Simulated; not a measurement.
Consider this structure.

```
Ti O
1.0
     9.52233    0.00000    0.00000
     0.00000    2.97589    0.00000
     0.00000    0.00000    4.97009
Ti O
4 8
Direct
  0.63782 0.25000 0.41930
  0.36218 0.75000 0.58070
  0.86218 0.75000 0.91930
  0.13782 0.25000 0.08070
  0.76670 0.25000 0.13401
  0.23330 0.75000 0.86599
  0.73330 0.75000 0.63401
  0.26670 0.25000 0.36599
  0.46952 0.25000 0.70323
  0.53048 0.75000 0.29677
  0.03048 0.75000 0.20323
  0.96952 0.25000 0.79677
```

### Characterise the structure given above.

The solid is TiO2. The lattice is primitive orthorhombic and the space group Pnma (No. 62). The cell has 12 atoms, namely 4 Ti, 8 O. The neighbours of Ti are six O in a distorted octahedral arrangement at 1.88 to 2.14 Å. The O atoms are each bonded to three Ti at 1.88 to 2.14 Å. Some metal-metal contacts may not be counted. The bonds build a three-dimensional framework.

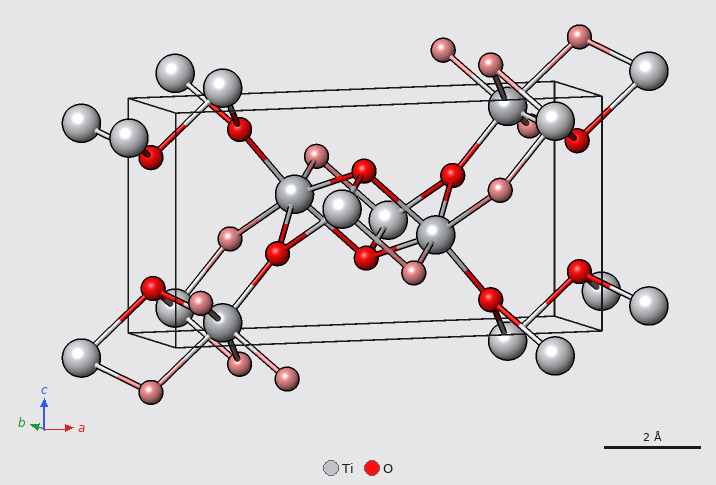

Structure drawing (ball-and-stick), viewed slightly off an axis. Atoms at the boundary of the conventional unit cell (the box) are drawn once for each face, edge or corner they touch. The bonded neighbours beyond the faces are included, in fainter colours.

The structure was taken from a structure as deposited in the Crystallography Open Database. The final geometry of a relaxation with the program, DFT PBE, scalar-relativistic, plane waves, PAW is shown.

Time and hardware: the PBE cell relaxation behind this (12 atoms in its input) needed 4.8 min of wall time on 2 threads of Arm Neoverse V2, with a peak memory of 0.74 GiB. Command: `dft run input.yaml --threads 2 --pin off --max-ram 5120MiB --backend cpu --events-out ev --progress --plain --runs-dir out`. The host was shared with other jobs. The program was a development build.
